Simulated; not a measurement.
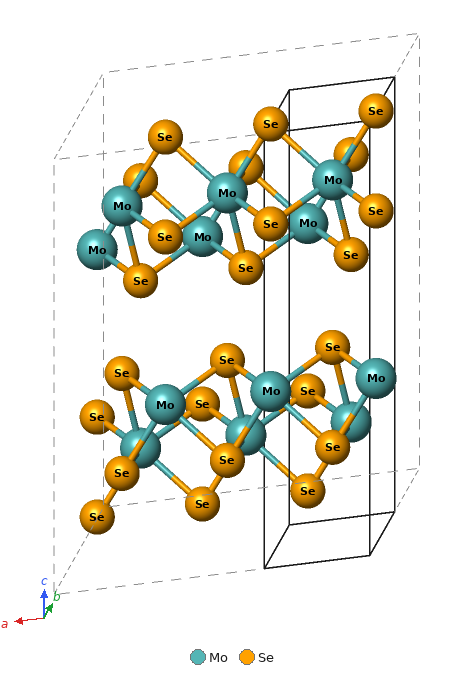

Drawn in the ball-and-stick manner and seen from a general direction. The structure is repeated 3×2×1 times; solid lines mark one conventional unit cell. Cell: a = 3.328 Å, b = 3.328 Å, c = 14.392 Å, α = 90.00°, β = 90.00°, γ = 120.00°.

- The formula is MoSe₂.
- Symmetry: P6_3/mmc (No. 194), primitive hexagonal lattice.
- The structure is of the kind named 2H molybdenite (MoS₂) type.
- Atoms per cell: 6 (2 Mo, 4 Se).
- The Mo atoms are each bonded to six Se in a trigonal prismatic arrangement at about 2.5 Å. Se is coordinated by three Mo in a trigonal pyramidal arrangement at about 2.5 Å. Not all metal-metal contacts are counted.
- The bonds build MoSe2 layers parallel to (001).

Starting structure: a structure as deposited in the Crystallography Open Database. It was relaxed at fixed volume with DFT r2SCAN, scalar-relativistic, plane waves, PAW.

The r2SCAN fixed-volume relaxation behind this (6 atoms in its input) took 47 s of wall time on 4 threads of Arm Neoverse V2, with a peak memory of 1 GiB. The host was shared, and the program was a development build.
